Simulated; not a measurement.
The structure in question:

```cif
data_structure
_symmetry_space_group_name_H-M 'F m -3 m'
_symmetry_Int_Tables_number 225
_cell_length_a 5.7760
_cell_length_b 5.7760
_cell_length_c 5.7760
_cell_angle_alpha 90.000
_cell_angle_beta 90.000
_cell_angle_gamma 90.000
_cell_volume 192.70
loop_
_atom_site_label
_atom_site_type_symbol
_atom_site_symmetry_multiplicity
_atom_site_Wyckoff_symbol
_atom_site_fract_x
_atom_site_fract_y
_atom_site_fract_z
_atom_site_occupancy
Al1 Al 4 a 0.00000 0.00000 0.00000 1
Cu1 Cu 4 b 0.50000 0.00000 0.00000 1
Cu2 Cu 8 c 0.25000 0.75000 0.75000 1
```

> What would you see if this were drawn?

It has the composition AlCu3. It is face-centred cubic, space group Fm-3m (No. 225). Prototype: D0₃ (BiF₃ or Fe₃Al type). Cell content: 4 Al, 12 Cu, that is 4 formula units. Each Al atom is coordinated by eight Cu in a cubic arrangement at 2.50 Å. Cu takes two kinds of site: 4b with eight Cu in a cubic arrangement at 2.50 Å; 8c with four Al and four Cu in a cubic arrangement (2.50 Å to Al, 2.50 Å to Cu). Not all metal-metal contacts are counted. The bonds build a three-dimensional framework.

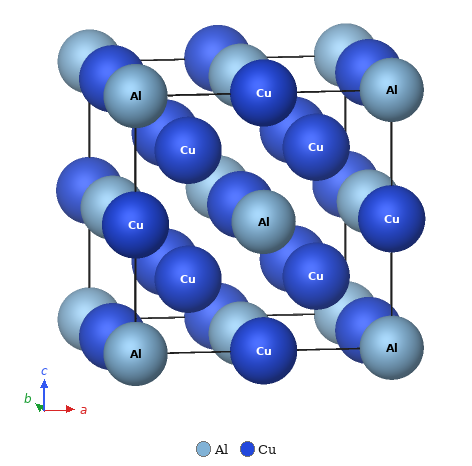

Shown here is a spheres-only view of the crystal, taken slightly off an axis. Thin lines show the conventional unit cell, with boundary atoms drawn in all their periodic places.

Its origin is a structure listed in the Materials Project. Earlier steps of the study may have refined or changed the cell and positions. It went into a calculation with the program.

Cost: the run behind this (4 atoms in its input) took 69 s on one thread (processor not recorded). The program was a development build.
